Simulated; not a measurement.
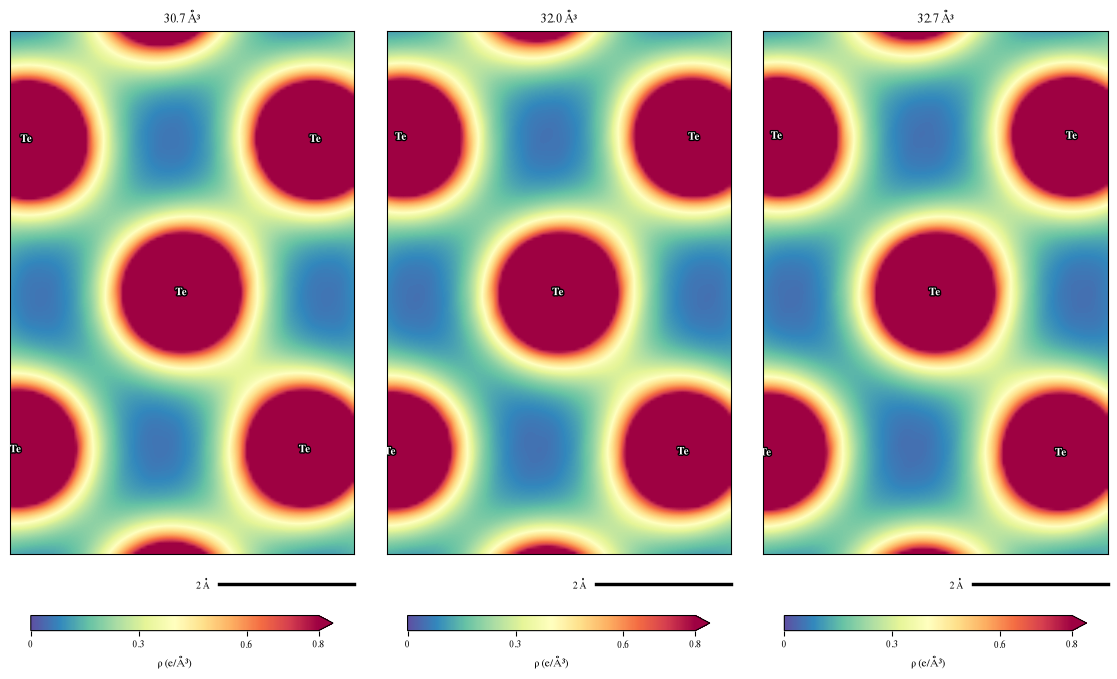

Te. The valence electron density of cells scaled evenly to different volumes (given per atom above each panel), on the (101̄) plane of each (indices in the axes of the cell below), at one length scale and on one colour scale.

A structure from a database of computed crystals, not necessarily the ambient phase.

Level of theory: Kohn-Sham DFT of a periodic cell, PBEsol, built-in PAW.

The largest cell:

```yaml
crystal:
  lattice:
    - [3.84559, -2.16243, 0.00000]
    - [3.84559, 2.16243, 0.00000]
    - [-0.09492, 0.00000, 6.01567]
  atoms:
    - { symbol: Te, position: [0.00000, 0.00000, 0.00000] }
    - { symbol: Te, position: [0.30945, 0.30945, 0.33881] }
    - { symbol: Te, position: [0.69055, 0.69055, 0.66119] }
```

| volume (Å³/atom) | Te–Te contact in the plane (Å) | ρ at its midpoint (e/Å³) | pressure (GPa) | 
| --- | --- | --- | --- |
| 30.73 | 2.973 | 0.328 | 1.5 | 
| 31.39 | 2.993 | ? | ? | 
| 32.04 | 3.014 | 0.309 | −0.9 | 
| 32.70 | 3.034 | 0.300 | −1.9 | 
| 33.35 | 3.055 | 0.292 | −2.8 | 

Question: What values belong in the row with question marks?

Answer: Over the known rows ln ρ falls by 1.43 per Å of Te–Te distance (a least-squares line), which gives 0.319 e/Å³ at 2.993 Å; the calculation gives 0.318 e/Å³. For the pressure, a straight line in volume between the neighbouring rows gives 0.3 GPa; the calculation gives 0.2.

Timing: 5 timed runs behind this (PBEsol single point; inputs of 3 atoms) took 11 to 15 s of wall time each (median 12 s), on one thread of Intel Xeon at 2.3 GHz. Launch command: `dft run input.yaml --threads 1 --pin off --max-ram 3584MiB --backend cpu --events-out ev --progress --plain --runs-dir out`. The hosts were shared with other jobs. The program was a development build.
